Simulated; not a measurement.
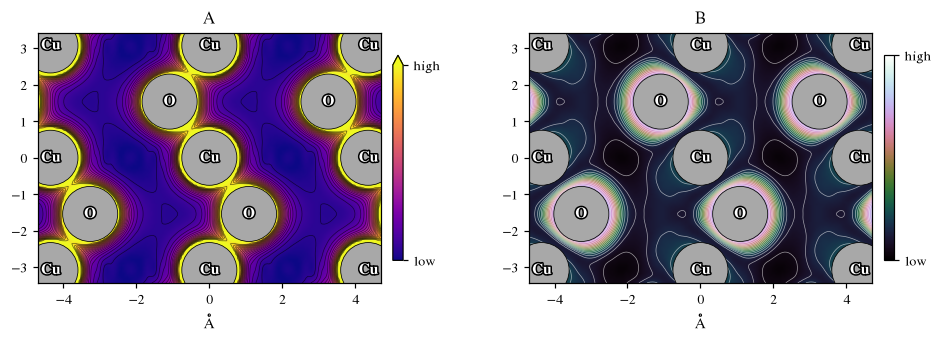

Cu$_{2}$O: 2 fields on the (110) plane of the conventional cell, with unlabelled colour scales. Grey discs cover the atomic cores.

Space group Pn-3m.

Level of theory: Kohn-Sham DFT of a periodic cell, RPBE, built-in PAW.

Which field does each panel show? The fields are: electron localisation function and valence pseudo-density.

Panel A: valence pseudo-density. Panel B: electron localisation function. From the grid: Cu–O (1.89 Å): ρ at the midpoint is about 0.74 e/Å³; the ELF peaks at about 0.85 in the valence shell of O, 0.6 Å from its nucleus, and is about 0.20 at the midpoint (no shared electron pair shows on this line).

The RPBE cell relaxation behind this (6 atoms in its input) took 16 s on 2 threads of Arm Neoverse V2, with a peak memory of 0.4 GiB. The host was shared, and the program was a development build.
